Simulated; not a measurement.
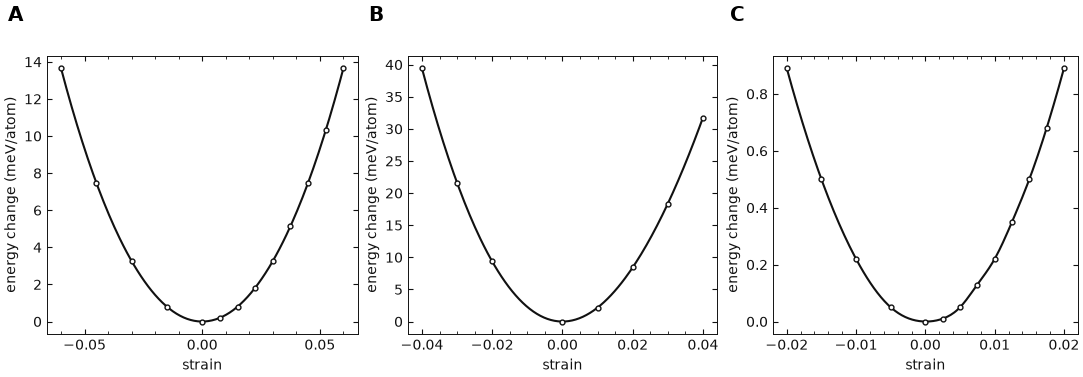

Each panel shows the energy change against strain for one of these solids: CaF₂, P4/mmm (No. 123), 14.2 Å³/atom, strain pattern [0, 0, 0, 0, 0, 1]; GaSb, F-43m (No. 216), 28.8 Å³/atom, strain pattern [1, 1, 0, 0, 0, 0]; Pt, Fm-3m (No. 225), 15.0 Å³/atom, strain pattern [0, 0, 0, 0, 0, 1].

Calculation: homogeneous strain of a crystal along one Voigt pattern with engineering shear, fractional coordinates fixed, by plane-wave density functional theory with PAW datasets, free energies less that of the undisturbed cell, pressure positive in compression; scalar-relativistic. Level: r2SCAN, no spin polarisation.

Q: Which panel belongs to which solid?

A: A is Pt (energy change from 0.00 meV/atom to 13.65 meV/atom); B is GaSb (energy change from 0.00 meV/atom to 39.43 meV/atom); C is CaF₂ (energy change from 0.00 meV/atom to 0.89 meV/atom).

For CaF₂, limits of the calculation: reference crystal is not relaxed.

For Pt, limits of the calculation: reference crystal is not relaxed.

Timing: 26 of the runs behind this (r2SCAN single point) took 4.4 to 68 s of wall time each (median 12 s), on one thread of various Arm Neoverse and Intel Xeon processors. The hosts were shared, so the times are rough. The program was a development build.
